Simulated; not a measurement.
A series of calculations on HgBr

### A change

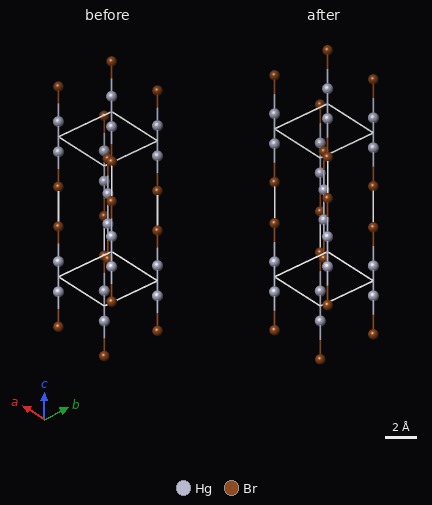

Left: a symmetric starting cell of HgBr. Right: the same structure after one change, at the same scale. Style: ball-and-stick. Shown: the conventional cell (2 times the calculation's cell), from a free direction. Lengths and directions refer to the drawn axes.

All numbers below come from an electronic-structure code, DFT PBE, scalar-relativistic, plane waves, PAW. Settings: plane-wave cutoff 420 eV; k-point mesh 8 × 8 × 8; occupations gaussian; smearing width 0.02 eV; no spin polarisation.

**What distinguishes the right structure from the left one?**

The cell is strained by +5.7 % along c and −0.3 % across it (volume +5.1 %) and atoms are displaced by up to 0.08 Å (root mean square over those that move 0.06 Å) relative to the cell. No relaxation follows. The starting cell wasn't computed here and needn't be at equilibrium, so pressure and forces aren't due to the change alone.

**And its effect?**

Some distances before and after: Br–Hg 2.780 → 3.057 Å, Hg–Hg 2.402 → 2.374 Å. The space group stays I4/mmm (No. 139). The pressure is 1.6 GPa (not all of it need come from the change, since the unchanged cell can be under pressure at this level too). The principal stresses (compression positive) are 6.2 GPa along c and −0.7 GPa across it. The largest forces, 4.5 eV/Å, act on 2 Hg atoms of the calculation's cell. The forces point straight back along the displacements (cosine −0.99).

### A change

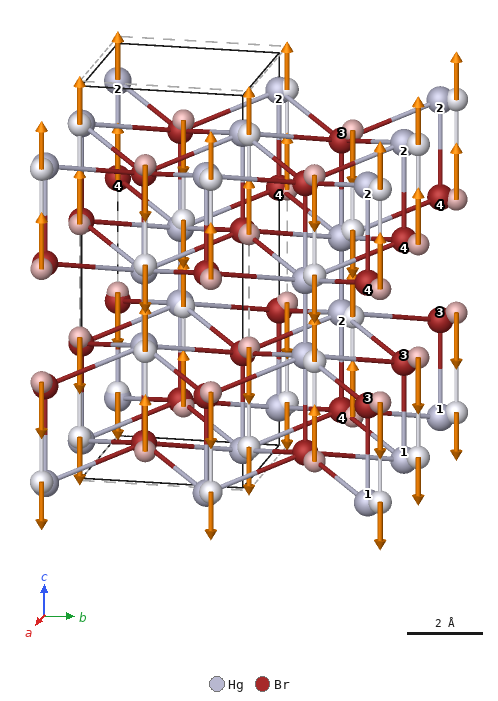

A symmetric starting cell of HgBr, drawn pale, and a changed version of it, drawn solid. The orange arrows show how the atoms are displaced (without the part that the change of the cell carries along), magnified 10 times. Besides, the cell is strained by −1.7 % along c and −4.7 % across it (volume −10.8 %). A ball-and-stick model of the conventional cell (2 times the calculation's cell), repeated 2 × 2 × 1 with one cell outlined, seen slightly off an axis. Lengths and directions refer to the drawn axes.

Method: DFT LDA, scalar-relativistic, plane waves, PAW. (plane-wave cutoff 420 eV; k-point mesh 8 × 8 × 8; occupations gaussian; smearing width 0.02 eV; no spin polarisation)

How are the atoms displaced, and what does the calculation give?

Answer. Atoms are displaced by up to 0.16 Å (root mean square over those that move 0.15 Å) relative to the cell: Br3 0.16 Å along −c, Hg2 0.13 Å along +c. No relaxation follows. The starting cell wasn't computed here and needn't be at equilibrium, so pressure and forces aren't due to the change alone. Some distances before and after: Hg–Hg 2.402 → 2.091 Å, Br–Hg 3.317 → 3.209 Å, Br–Hg 2.780 → 2.707 Å. The space group stays I4/mmm (No. 139). The pressure is 13.4 GPa (not all of it need come from the change, since the unchanged cell can be under pressure at this level too). The principal stresses (compression positive) are 41.4 GPa along c and −0.6 GPa across it. The largest forces, 16 eV/Å, act on Hg1 and Hg2; on Hg2 it points along −c. The forces point partly back along the displacements (cosine −0.62).

### Distortion

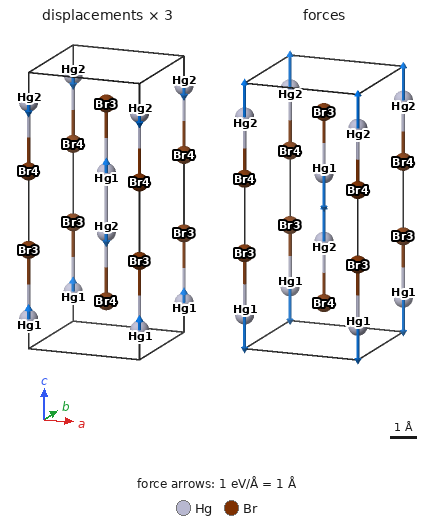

Left: a symmetric starting cell of HgBr, with blue arrows for the displacements applied to it (without the part that the change of the cell carries along). Right: the displaced structure with the computed forces. Besides, the cell is strained by −3.9 % along c and +2.1 % across it (volume +0.3 %). The picture is a ball-and-stick view of the conventional cell (2 times the calculation's cell), seen slightly off an axis. Lengths and directions refer to the drawn axes.

Computed with DFT PBE, scalar-relativistic, plane waves, PAW. Set-up: plane-wave cutoff 420 eV; k-point mesh 8 × 8 × 8; occupations gaussian; smearing width 0.02 eV; no spin polarisation.

Q: Where do the forces point?

A: Atoms are displaced by up to 0.20 Å (root mean square over those that move 0.14 Å) relative to the cell: Br4 0.02 Å along −c, Hg1 0.20 Å along +c. No relaxation follows. The starting cell wasn't computed here and needn't be at equilibrium, so pressure and forces aren't due to the change alone. The pressure is 3.3 GPa (not all of it need come from the change, since the unchanged cell can be under pressure at this level too). The principal stresses (compression positive) are 5.9 GPa along c and 1.9 GPa across it. The largest forces, 1.5 eV/Å, act on Hg1 and Hg2; on Hg2 it points along +c. The forces point straight back along the displacements (cosine −0.99). Some distances before and after: Hg–Hg 2.402 → 2.716 Å, Br–Hg 2.780 → 2.488 Å. The space group stays I4/mmm (No. 139).

### Distortion

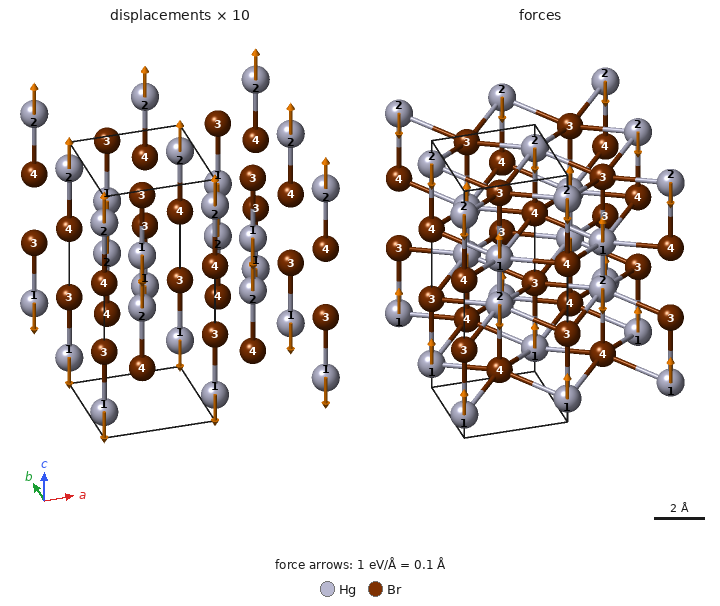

Left: a symmetric starting cell of HgBr, with orange arrows for the displacements applied to it (without the part that the change of the cell carries along). Right: the displaced structure with the computed forces. Besides, the cell is strained by +2.2 % along c and −6.8 % across it (volume −11.3 %). A ball-and-stick model of the conventional cell (2 times the calculation's cell), repeated 2 × 2 × 1 with one cell outlined, seen from a free direction. Lengths and directions refer to the drawn axes.

The calculation used DFT PBE, scalar-relativistic, plane waves, PAW. (plane-wave cutoff 420 eV; k-point mesh 8 × 8 × 8; occupations gaussian; smearing width 0.02 eV; no spin polarisation)

Where do the forces point?

Answer. Atoms are displaced by up to 0.14 Å (root mean square over those that move 0.10 Å) relative to the cell: Br3 0.01 Å along +c, Hg1 0.14 Å along −c. No relaxation follows. The starting cell wasn't computed here and needn't be at equilibrium, so pressure and forces aren't due to the change alone. The pressure is 14.4 GPa (not all of it need come from the change, since the unchanged cell can be under pressure at this level too). The principal stresses (compression positive) are 35.3 GPa along c and 3.9 GPa across it. The largest forces, 12 eV/Å, act on Hg1 and Hg2; on Hg1 it points along +c. The forces point straight back along the displacements (cosine −1.00). Some distances before and after: Hg–Hg 2.402 → 2.166 Å, Br–Hg 2.780 → 2.992 Å, Br–Hg 3.317 → 3.115 Å. The space group stays I4/mmm (No. 139).

Wall-clock times with 4 atoms in the input: LDA single point, 15 s; PBE single point (3 runs), 18 to 25 s each. They ran on one thread (processor not recorded). Launch command: `dft run input.yaml --threads 1 --pin off --max-ram 1331MiB --backend cpu --events-out ev --progress --plain --runs-dir out`. The times give a sense of scale, and aren't a controlled comparison. The program was a development build.
